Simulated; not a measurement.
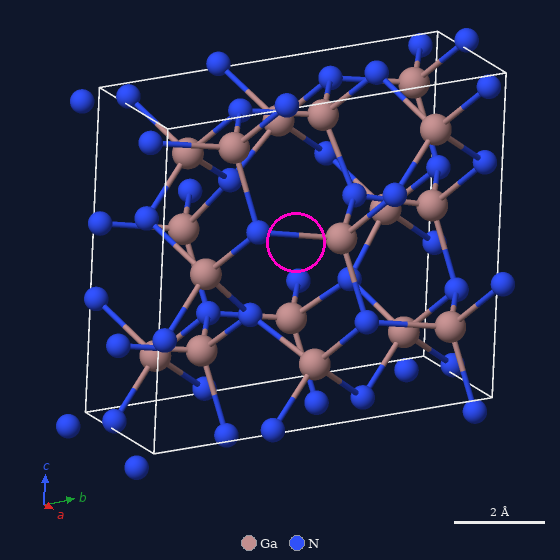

View slightly off an axis, drawn as a ball-and-stick model. Lines trace the edges of the supercell. The host is GaN, in a cell of 36 sites, and the cell is neutral. A ring marks the defect's site.

What kind of defect was put in?

Answer. A gallium vacancy. Around the empty site lie four N at about 2.2 Å.

Setup: unnamed code, DFT PBE, scalar-relativistic, plane waves, PAW; a cutoff energy of 420 eV, a 2×2×2 mesh of k-points, Gaussian smearing of 0.02 eV, collinear spins.

Does the defect carry a magnetic moment?

Answer. Yes, a net moment of 3.0 μB per cell in this solution.

The atoms were relaxed in the host's cell with DFT PBE, scalar-relativistic, plane waves, PAW.

Timing: the PBE relaxation behind this (35 atoms in its input) took 1.9 min (wall time) on 8 threads of Arm Neoverse V1, with a peak memory of 3.1 GiB. The machine was shared, and the program was a development build.
